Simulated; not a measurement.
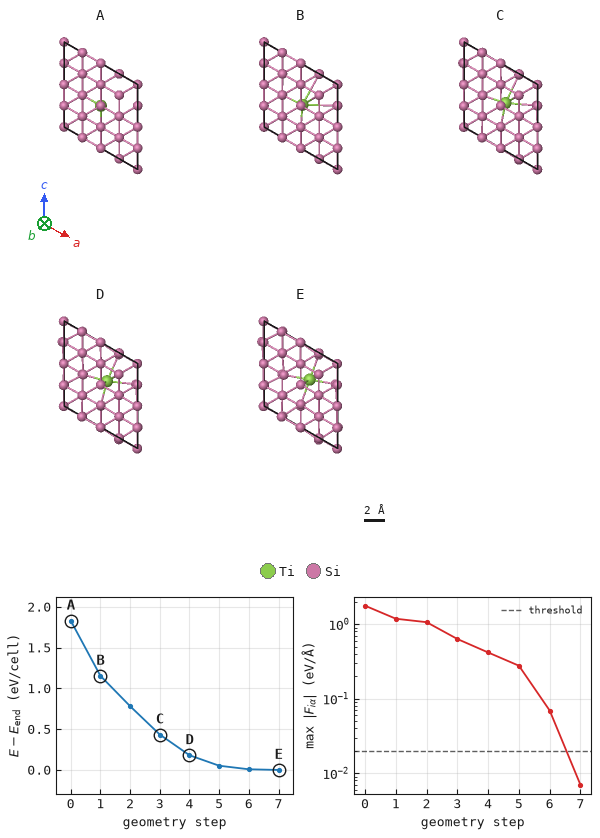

Frames of a relaxation of a defect cell of composition TiSi₃₀, marked on the history of the run. Style: ball-and-stick. Shown: the cell of the calculation (origin shifted), along the b axis.

Case: Ti on a Si site beside a Si vacancy, charge +0, atoms relaxed.

All numbers below come from an electronic-structure code, DFT PBE, scalar-relativistic, plane waves, PAW. (plane-wave cutoff 420 eV; k-point mesh 2 × 2 × 2; occupations gaussian; smearing width 0.02 eV; mesh shifted by (0.5, 0.5, 0.5); no spin polarisation; atoms relaxed in a fixed cell; force threshold 0.02 eV/Å; at most 60 steps)

What happens along the run?

Answer. After 7 geometry steps the energy has fallen by 1.831 eV per cell of the calculation. Largest force component: 1.8 eV/Å at the start, 0.007 eV/Å at the end. The atom that moves furthest is the Ti atom (1.15 Å along [1 1 1]). By element the largest moves are Ti 1.15 Å, Si 0.23 Å. The cell doesn't change. Among the contacts that change: Si–Ti 3.868 → 2.781 Å, Si–Ti 2.369 → 2.779 Å, Si–Si 2.369 → 2.411 Å, Si–Si 2.369 → 2.384 Å. New near contacts form: Si–Ti (3.87 → 2.78 Å). Among the angles between lasting bonds that change: Si–Ti–Si 109.5° → 79.4°, Ti–Si–Si 109.5° → 136.0°, Ti–Si–Si 109.5° → 101.5°. The run took 50 s on 4 threads of Arm Neoverse V1 (shared host), peak memory 0.99 GiB. From step 0 to 1: the Ti atom moves most (0.19 Å), energy −0.677 eV per cell of the calculation. From step 1 to 3: the Ti atom moves most (0.39 Å), energy −0.720 eV per cell of the calculation. From step 3 to 4: the Ti atom moves most (0.19 Å), energy −0.254 eV per cell of the calculation. From step 4 to 7: the Ti atom moves most (0.36 Å), energy −0.180 eV per cell of the calculation.

```
step  E − E(0), meV/atom  largest force component, eV/Å
   0                0.00                         1.7710
   1              -21.83                         1.1840
   2              -33.84                         1.0643
   3              -45.06                         0.6330
   4              -53.25                         0.4175
   5              -57.39                         0.2772
   6              -58.80                         0.0694
   7              -59.06                         0.0070
```
